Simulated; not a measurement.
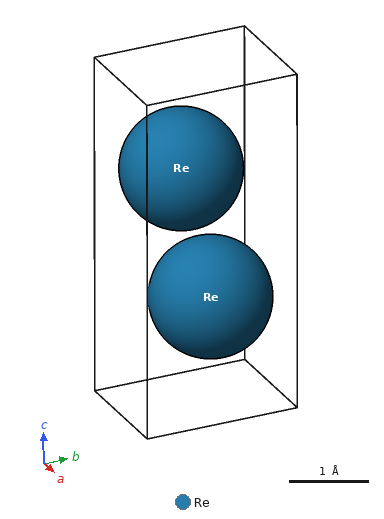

The image is a spheres-only drawing of a crystal, viewed slightly off an axis. The lines enclose the conventional unit cell; boundary atoms appear with their images.

Cell dimensions are a = 2.645 Å, b = 2.651 Å, c = 4.367 Å, α = 90.82°, β = 90.22°, γ = 119.25°.

Give the number of atoms in the outlined cell.

Answer. 2 (rhenium), counting shared atoms by their share.

State the space group and its number.

Answer. P-1 (No. 2), with Re on 2i.

Starting structure: a structure listed in the Materials Project. The cell was then strained or its atoms displaced on purpose. An electronic-structure calculation with the program was run on it.

At this level of theory the cell isn't at rest (compressed, at 45 GPa and force components up to 1.6 eV/Å), so its distances can differ from those at equilibrium, the more so the softer the solid.

The PBEsol single point behind this (2 atoms in its input) took 28 s (wall time) on one thread (processor not recorded). Command: `dft run input.yaml --threads 1 --pin off --max-ram 1331MiB --backend cpu --events-out ev --progress --plain --runs-dir out`. The program was a development build.
